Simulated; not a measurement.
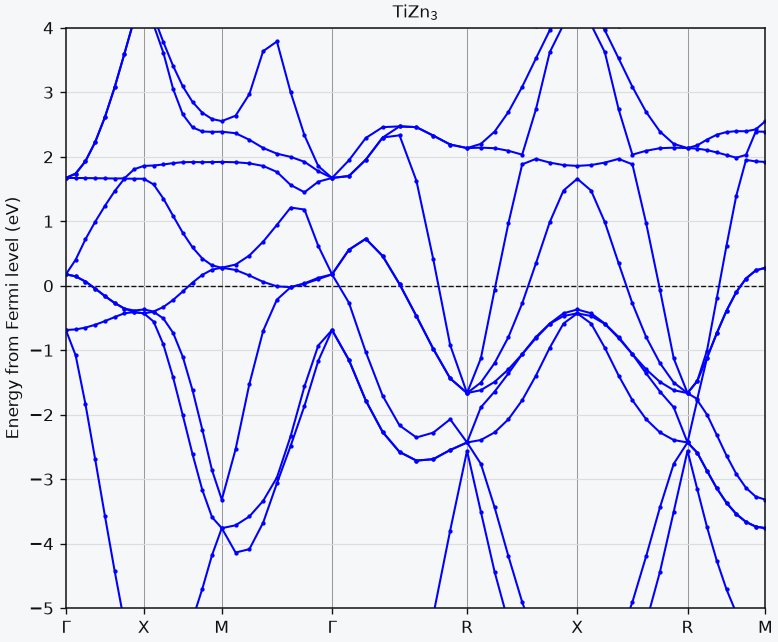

Band structure. Energies are counted from the Fermi level. The path runs straight from each named point to the next.

The material is TiZn$_{3}$, space group Pm-3m (No. 221), 4 atoms in the cell.

Computed with an electronic-structure code: DFT, r2SCAN, all-electron PAW with datasets made for the crystal, scalar-relativistic, no spin polarisation, 9×9×9 k mesh, 240 eV cutoff.

Question: Metal, semiconductor or insulator?

Answer: A metal: 4 bands cross the Fermi level along this path.

Question: Which levels at X lie nearest to the Fermi level?

Answer: At X the nearest levels lie 0.37 eV below and 1.66 eV above the Fermi level.

Run time: the run behind this (4 atoms in its input) needed 32 s of wall time on one thread (processor not recorded). The program was a development build.
